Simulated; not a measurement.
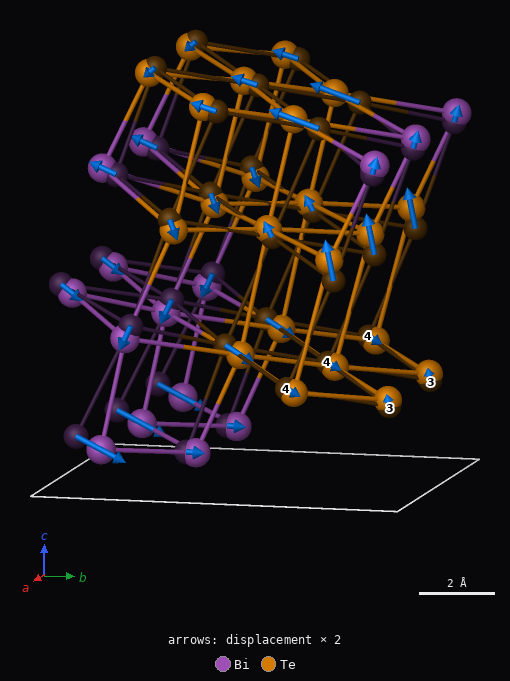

A relaxation of a slab of composition Bi$_{2}$Te$_{3}$ (cut from the R-3m phase). The starting structure is drawn faded, the final one solid; blue arrows show the displacements, 2 times their true length.

The picture is a ball-and-stick view of the 2 × 1 repeat of the cell, outlined in the plane, without the vacuum, seen slightly off an axis.

The slab is the (0 1 2) face of Bi2Te3.

All numbers below come from DFT PBE, scalar-relativistic, plane waves, PAW. Set-up: plane-wave cutoff 420 eV; k-point mesh 8 × 4 × 1; occupations gaussian; smearing width 0.1 eV; no spin polarisation; dipole correction; atoms relaxed in a fixed cell; force threshold 0.02 eV/Å; at most 60 steps.

### Describe the change and its energy.

After 8 accepted moves (9 points after the start) the energy has fallen by 1.688 eV per cell of the calculation. The largest force component goes from 1.3 to 0.0095 eV/Å. The line search rejected the trial step at point 7 of the run, counted from 0. The atom that moves furthest relative to the structure's centre is a Bi atom (0.77 Å at 64° to the normal (−c side)). Largest moves by element: Bi 0.77 Å, Te 0.73 Å. The lattice vectors keep their values. Some distances before and after: Bi–Te 3.141 → 3.802 Å, Bi–Te 3.141 → 3.685 Å, Te–Te 3.272 → 3.794 Å, Bi–Te 3.141 → 3.605 Å. Among the angles between lasting bonds that change: Bi–Bi–Bi 81.5° → 96.5°, Bi–Te–Bi 90.7° → 78.7°, Te–Bi–Te 90.7° → 78.7°.

A run of the PBE relaxation behind this (15 atoms in its input) needed 6.6 min of wall time on 8 threads of Arm Neoverse V2, with a peak memory of 6.2 GiB. Command: `dft run input.yaml --threads 8 --pin off --max-ram 15360MiB --backend cpu --events-out ev --progress --plain --runs-dir out`. The host was shared, so the time is rough. The program was a development build.
